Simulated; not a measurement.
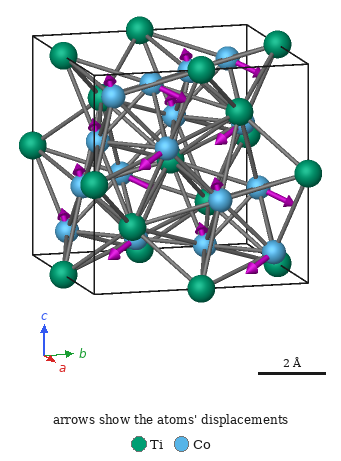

The lowest optical mode of crystalline TiCo₂, space group Fd-3m (No. 227), at the zone centre. The purple arrows are the displacements of the atoms (eigenvector over the root of the mass), of arbitrary overall length and sign. The picture is a ball-and-stick view of the conventional cell (4 times the calculation's cell), seen slightly off an axis. Lengths and directions refer to the drawn axes.

Computed with an electronic-structure code, DFT PBE, scalar-relativistic, plane waves, PAW.

Input
```yaml
crystal:
  lattice:
    - [0.0, 3.3275085235, 3.3275085235]
    - [3.3275085235, 0.0, 3.3275085235]
    - [3.3275085235, 3.3275085235, 0.0]
  atoms:
    - { symbol: Ti, position: [0.5, 0.5, 0.5], spin: -0.26 }
    - { symbol: Ti, position: [0.75, 0.75, 0.75], spin: -0.26 }
    - { symbol: Co, position: [0.125, 0.125, 0.125], spin: 0.66 }
    - { symbol: Co, position: [0.625, 0.125, 0.125], spin: 0.66 }
    - { symbol: Co, position: [0.125, 0.125, 0.625], spin: 0.66 }
    - { symbol: Co, position: [0.125, 0.625, 0.125], spin: 0.66 }
basis:
  ecutwfc: 420
kpoints:
  mp_grid: { grid: [10, 10, 10] }
hamiltonian:
  xc: pbe
scf:
  occupations: { method: gaussian, width: 0.2 }
output:
  eigenvalues: true
  populations: true
magnetization:
  spin_polarized: true
phonons:
  method: dfpt
  eigenvectors: true
```

Command:
```bash
dft run input.yaml --threads 2 --pin off --max-ram 7168MiB --backend cpu --events-out ev --progress --plain --runs-dir out
```

The frequencies depend somewhat on the k-mesh and the smearing.

**Is the structure stable against all modes at this point?**

Yes: this softest mode has a real frequency, and so have all others here. That speaks for this wave vector alone: the rest of the zone wasn't checked in this run. This is the T₂u mode (triply degenerate; one member of the set is drawn) at 4.7 meV, the lowest optical level, silent by symmetry (neither infrared- nor Raman-active). The Ti atoms stay at rest; atoms of one kind move against one another, with no net shift of their sublattice.

Run time: a run of the PBE phonon calculation behind this took 15 min of wall time on 2 threads of Intel Xeon at 2.7 GHz, with a peak memory of 4.8 GiB. The host was shared with other jobs. The program was a development build.
